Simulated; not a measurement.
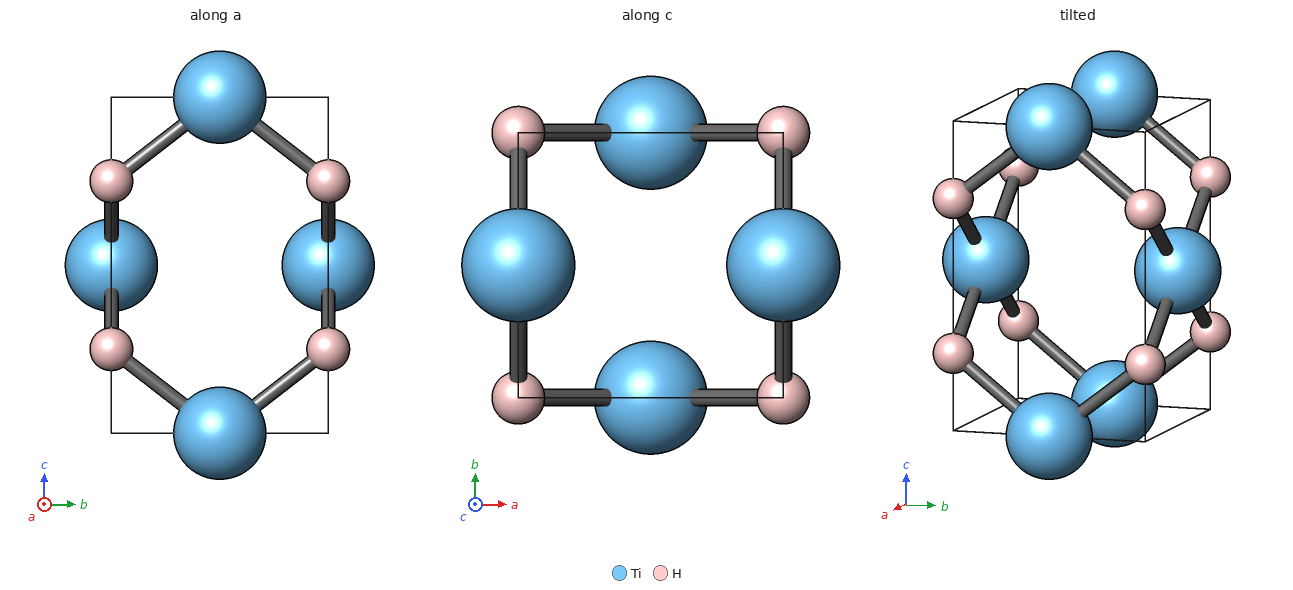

Crystal structure, ball-and-stick style, seen along the a axis, along the c axis and slightly off an axis. The frame is the conventional unit cell; atoms at its boundary are shown with their periodic copies.

The lattice constants are a = 2.947 Å, b = 2.947 Å, c = 4.568 Å, α = 90.00°, β = 90.00°, γ = 90.00°.

Formula?

Answer. TiH. The cell holds 2 Ti, 2 H, counting shared atoms by their share.

What space-group symmetry does the structure have?

Answer. P4_2/mmc (No. 131), with Ti on 2c and H on 2e.

To which atoms is each Ti bonded?

Answer. Each Ti has four H in a distorted square planar arrangement at about 1.9 Å. Some metal-metal contacts may not be counted.

The structure was taken from a structure listed in the Materials Project. Earlier steps of the study may have refined or changed the cell and positions. It went into a calculation with the program.

Cost: the PBE single point behind this (4 atoms in its input) took 3.4 s (wall time) on one thread of Intel Xeon Platinum 8488C (Sapphire Rapids), with a peak memory of 0.37 GiB. The host was shared, and the program was a development build.
